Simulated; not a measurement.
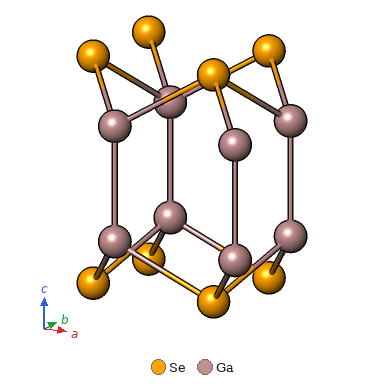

System: GaSe (a slab or sheet, periodic in two directions). The picture shows the slab (repeated in the plane, vacuum cut away).

Starting cell:
```xyz
4
Lattice="3.7701 0.0000 0.0000 -1.8851 3.2650 0.0000 0.0000 0.0000 35.5910" Properties=species:S:1:pos:R:3 pbc="T T T"
Se    0.0000    2.1767   15.3917
Ga    1.8850    1.0883   16.5733
Ga    1.8850    1.0883   19.0188
Se    0.0000    2.1767   20.2004
```

Computed with an electronic-structure code: two copies of the given sheet stacked at its own cell, the upper one shifted in fractions of a and b and turned or not by 180 degrees, heights relaxed, the binding energy counts from two free sheets, negative where bound, plane waves with PAW datasets, Γ-centred k mesh. Level: PBE with D3(BJ), no spin polarisation.

wave cutoff 420 eV; k mesh 12×12×1; occupations Gaussian; smearing width 0.02 eV; boundary isolated.

Key: 1 = shift (0, 0); 2 = shift (0.333, 0.667); 3 = shift (0.667, 0.333); 4 = shift (0.5, 0); 5 = turned, shift (0, 0); 6 = turned, shift (0.333, 0.667); 7 = turned, shift (0.667, 0.333); 8 = turned, shift (0.5, 0).

Describe the result: the binding energy of the bilayer in each stacking.

The lowest are no. 6, no. 2 and no. 3, which are equal within what the calculation resolves; the next, no. 5, is 0.32 meV/Å² higher. In rising order: no. 6 (−18.73), no. 2 (−18.63), no. 3 (−18.63), no. 5 (−18.41), no. 4 (−17.34), no. 8 (−14.77), no. 7 (−12.51), no. 1 (−12.48), in meV/Å². The distance between centres, in Å, is 8.597 for no. 1, 7.952 for no. 2, 7.930 for no. 3, 8.056 for no. 4, 8.005 for no. 5, 7.917 for no. 6, 8.593 for no. 7 and 8.316 for no. 8. The gap on sampled points, in eV, is 1.659 for no. 1, 1.507 for no. 2, 1.497 for no. 3, 1.523 for no. 4, 1.531 for no. 5, 1.483 for no. 6, 1.658 for no. 7 and 1.590 for no. 8.

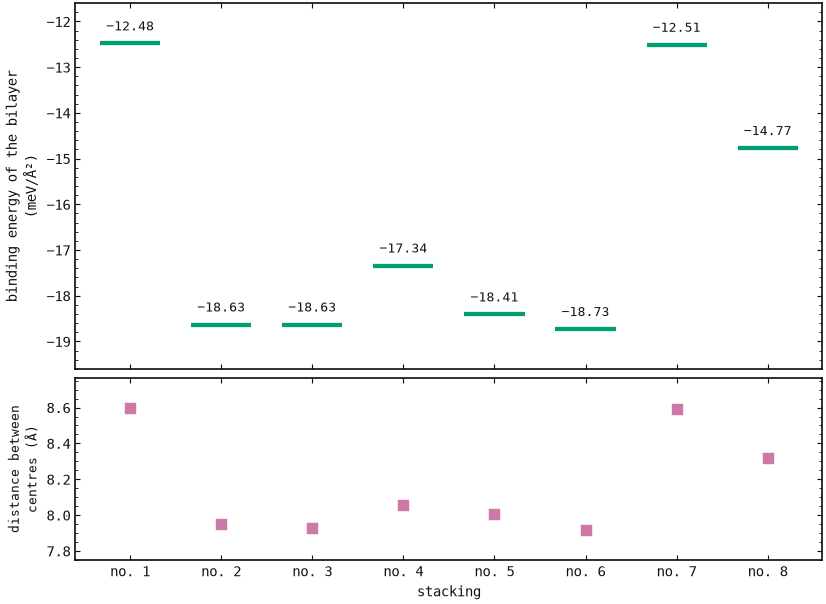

Caveats: structure snapped to symmetry; symmetry narrowed by constraints; xc potential rough in thin density.

Wall time of the runs: PBE+D3(BJ) cell relaxation (4 atoms), 2.5 min on 2 threads of Intel Xeon at 2.5 GHz (Skylake/Cascade Lake); PBE+D3(BJ) relaxation (8 runs, 8 atoms), 2.7 to 6.2 min each on 4 threads of Intel Xeon Platinum 8259CL (Skylake/Cascade Lake). Launch command of the longest: `dft run input.yaml --threads 4 --pin off --max-ram 10240MiB --backend cpu --events-out ev --progress --plain --runs-dir out`. This isn't a like-for-like benchmark. The hosts were shared with other jobs. The program was a development build.
